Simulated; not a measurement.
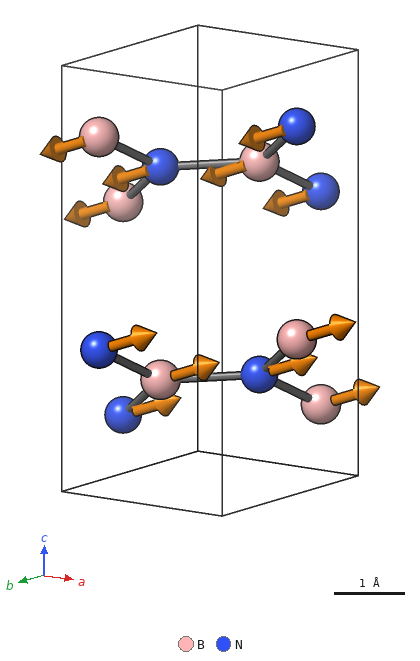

The lowest optical mode of crystalline BN, space group P6₃/mmc (No. 194), at the zone centre. The orange arrows are the displacements of the atoms (eigenvector over the root of the mass), of arbitrary overall length and sign. A ball-and-stick model of the cell of the calculation, seen from a free direction.

Computed with DFT PBE, scalar-relativistic, plane waves, PAW.

The input:
```yaml
crystal:
  lattice:
    - [2.5039917043, 0.0, 0.0]
    - [-1.2519958522, 2.1685204268, 0.0]
    - [0.0, 0.0, 6.6612]
  atoms:
    - { symbol: B, position: [0.3333333333, 0.6666666667, 0.25] }
    - { symbol: B, position: [0.6666666667, 0.3333333333, 0.75] }
    - { symbol: "N", position: [0.3333333333, 0.6666666667, 0.75] }
    - { symbol: "N", position: [0.6666666667, 0.3333333333, 0.25] }
basis:
  ecutwfc: 420
kpoints:
  mp_grid: { grid: [12, 12, 4] }
hamiltonian:
  xc: pbe
scf:
  occupations: { method: gaussian, width: 0.05 }
output:
  eigenvalues: true
phonons:
  method: fd
  supercell: [1, 1, 1]
  amplitude: 0.02
  eigenvectors: true
  dielectric: false
```

Command:
```bash
dft run input.yaml --threads 2 --pin off --max-ram 5120MiB --backend cpu --events-out ev --progress --plain --runs-dir out
```

Frequencies are those without the non-analytic (LO–TO) term.

**Is this crystal at a minimum with respect to the drawn distortion?**

Yes: this softest mode has a real frequency, and so have all others here. That speaks for this wave vector alone: the rest of the zone isn't judged here. This is the E₂g mode (doubly degenerate; one member of the set is drawn) at 45 cm⁻¹, the lowest optical level, Raman-active by symmetry. All motion is along b; whole layers move rigidly against one another; the kinetic energy is shared as N 56 %, B 44 %.

Limits of the set-up: without a dispersion correction the spacing of layers or molecules that only dispersion holds together is unreliable.

Time and hardware: the PBE phonon run behind this needed 14 s of wall time on 2 threads of Intel Xeon Platinum 8488C (Sapphire Rapids), with a peak memory of 0.46 GiB. The host was shared with other jobs. The program was a development build.
